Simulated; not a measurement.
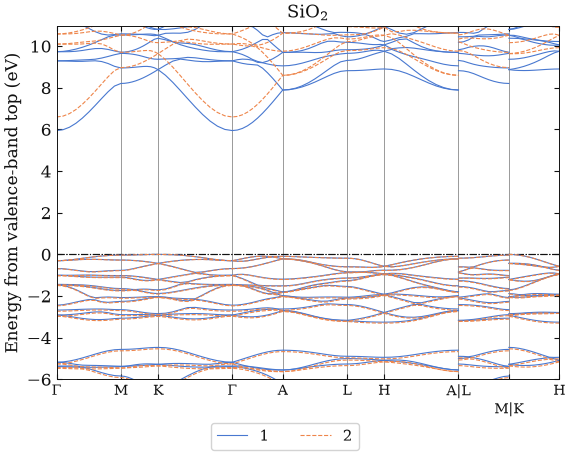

Band structures of SiO$_{2}$, space group P3_221, 9 atoms in the cell (a = 4.917 Å, c = 5.432 Å (hexagonal axes)), by two methods on the same cell. Each is counted from its own valence-band top.

Question: Which curve is which? The methods: r2SCAN, PBE.

Answer: 1 is PBE; 2 is r2SCAN. PBE gives a gap of 5.95 eV along the path and r2SCAN gives a gap of 6.60 eV along the path.

Settings. PBE: built-in PAW, no spin polarisation, no spin-orbit coupling, 6×6×5 k mesh, 420 eV cutoff, Fermi-Dirac smearing of 0.05 eV. r2SCAN: built-in PAW, no spin polarisation, no spin-orbit coupling, 6×6×5 k mesh, 500 eV cutoff, Fermi-Dirac smearing of 0.05 eV.

The cell is at 0 GPa in r2SCAN and 6 GPa in PBE. LDA, GGA and most meta-GGA functionals understate gaps. r2SCAN: the PAW data sets were made with another functional.

Wall times with 9 atoms in the input: PBE band structure, 11 s on 4 threads of Arm Neoverse V2; r2SCAN band structure, 52 s on 4 threads of Arm Neoverse N1. Each time covers all that its run computed. The hosts were shared, so the times are rough. The program was a development build.
